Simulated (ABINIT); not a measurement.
**Electronic-structure run, with input and output: Ti2C (part 3 of 3)**

The same run, continued: Ti2C (3 atoms in the cell); Kohn-Sham DFT of a periodic cell, TB-mBJ, JTH PAW LDA v2.0, no spin polarisation (ABINIT 10.8.3); cutoff 625.86 eV, 8×8×8 k-mesh, fermi-dirac of 0.05 eV. The structure derives from a Materials Project entry.

Geometry of the input (Å; fractional positions):
```
1.5407  0.8895  4.8138
-1.5407  0.8895  4.8138
0.0000  -1.7790  4.8138
Ti 0.7545  0.7545  0.7545
Ti 0.2455  0.2455  0.2455
C  0.5000  0.5000  0.5000
```

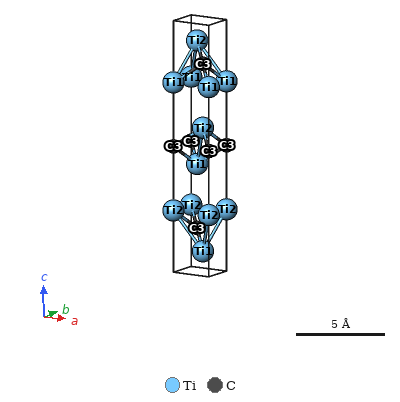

*The input geometry (ball-and-stick view of the cell 3 times as large as that of the calculation, set on its symmetry axes, seen slightly off an axis; atoms are numbered from 1 in the order of the input). An atom can appear more than once, as a periodic image.*

## Results in brief

- outcome: converged
- space group (tolerance 0.01 Å): R-3m (166)
- electrons treated: 28
- Fermi energy: 7.639 eV
- gap on the k-point mesh: none (metallic)
- hardware: 1 thread of Arm Neoverse V2, 24 GiB of memory available, shared host
- wall time: 25 min
- peak memory: 0.24 GiB
